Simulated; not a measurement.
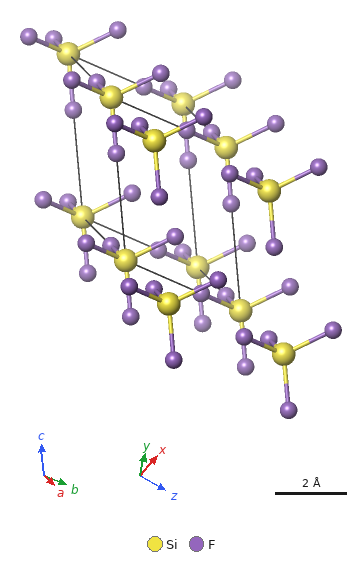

Solid SiF4 (I-43m): the ratio of the cell's length along z to its lengths across, counted as 1 for the reference, is changed at fixed volume (a tetragonal or Bain path), with the atoms kept at their fractional coordinates. x, y and z are the Cartesian axes of the input. The picture shows the reference cell. A ball-and-stick model of the cell of the calculation, repeated 2 × 1 × 1 with one cell outlined, seen slightly off an axis.

Level of theory: DFT PBEsol, scalar-relativistic, plane waves, PAW. (plane-wave cutoff 420 eV; k-point mesh 8 × 8 × 8; occupations gaussian; smearing width 0.05 eV; no spin polarisation). Energies (free energies at the smearing named) are counted from the cell as listed in its source, which wasn't relaxed.

Input file:
```yaml
crystal:
  lattice:
    - [-2.705, 2.705, 2.705]
    - [2.705, -2.705, 2.705]
    - [2.705, 2.705, -2.705]
  atoms:
    - { symbol: Si, position: [0.0, 0.0, 0.0] }
    - { symbol: F, position: [0.344, 0.344, 0.344] }
    - { symbol: F, position: [0.656, 0.0, 0.0] }
    - { symbol: F, position: [0.0, 0.0, 0.656] }
    - { symbol: F, position: [0.0, 0.656, 0.0] }
basis:
  ecutwfc: 420
kpoints:
  mp_grid: { grid: [8, 8, 8] }
hamiltonian:
  xc: pbesol
scf:
  occupations: { method: gaussian, width: 0.05 }
output:
  forces: true
  stress: true
  eigenvalues: true
```

### Give the energy at each point (the relative ratio: 0.650, 0.707, 0.780, 0.850, 0.920, 1.000, 1.100, 1.200, 1.300, 1.414).

```csv
axial ratio over its reference value,energy change (meV/atom)
0.650,270.9
0.707,176.2
0.780,91.3
0.850,39.7
0.920,10.7
1.000,0.0
1.100,15.0
1.200,58.0
1.300,126.8
1.414,235.1
```

The lowest computed point lies at the relative ratio 1.00 (0.0 meV/atom). The end points stand at 270.9 meV/atom (0.65) and 235.1 meV/atom (1.414). The unrelaxed reference is under a pressure of −5.9 GPa. The distortion takes the space group from I-43m to I-42m. At the relative ratio 1.414 the cell of the drawing goes a 4.685 → 4.820 Å, b 4.685 → 4.820 Å, c 4.685 → 4.820 Å, α 109.5° → 120.0°, β 109.5° → 120.0°, γ 109.5° → 90.0°.

As a plot:

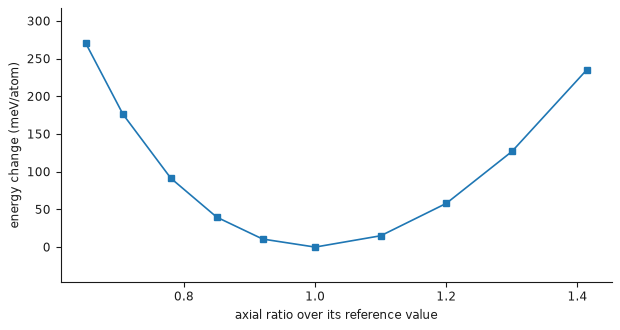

Cost: 10 of the runs behind this (PBEsol single point; inputs of 5 atoms) took 8.3 to 18 s of wall time each (median 17 s), on one thread (processor not recorded). The program was a development build.
